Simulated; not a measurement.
Consider Sc₄HPd₄.

```
Sc Pd H
1.0
     6.55255    0.00000    0.00000
     0.00000    6.55446    0.00000
     0.00000    0.00000    3.48211
Sc Pd H
4 4 1
Cartesian
  1.6645 1.6636 1.7411
  1.6657 4.8873 1.7411
  4.8880 1.6636 1.7411
  4.8868 4.8873 1.7411
  3.2763 3.2717 0.0000
  3.2763 0.0014 0.0000
  0.0000 3.2783 0.0000
  0.0000 6.5521 0.0000
  0.0000 0.0000 1.7411
```

Space group Pmm2; computed without spin polarisation.

Method: DFT PBE, scalar-relativistic, plane waves, PAW.

### Predict the valence pseudo-density and electron localisation function between the atoms.

Pd–H (1.74 Å): ρ is about 1.3 e/Å³ halfway; the ELF climbs to about 1 towards the hydrogen.
Sc–H (2.35 Å): ρ at the midpoint is about 0.19 e/Å³; the ELF climbs to about 1 towards the hydrogen.
Sc–Pd (2.87 Å): ρ is about 0.22 e/Å³ halfway; the ELF is about 0.25 at the midpoint (no localised pair shows between them).
Sc–Pd (2.93 Å): ρ at the midpoint is about 0.2 e/Å³; the ELF is about 0.25 at the midpoint; no localised pair shows between them.

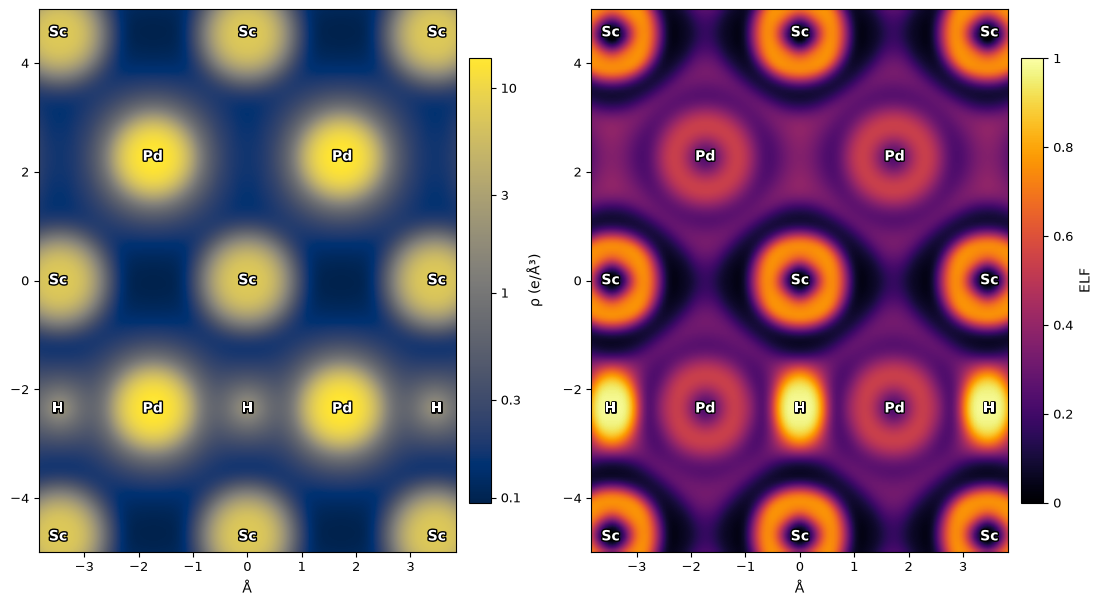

Computed valence pseudo-density and electron localisation function on the (11̄0) plane of the standardised cell, in this order. 

In a PAW calculation such maps are meaningful between the atoms, not at the nuclei.

Run time: the PBE cell relaxation behind this (9 atoms in its input) took 4.6 min on 2 threads of Arm Neoverse V2, with a peak memory of 0.95 GiB. The command was `dft run input.yaml --threads 2 --pin off --max-ram 5120MiB --backend cpu --events-out ev --progress --plain --runs-dir out`. The host was shared with other jobs. The program was a development build.
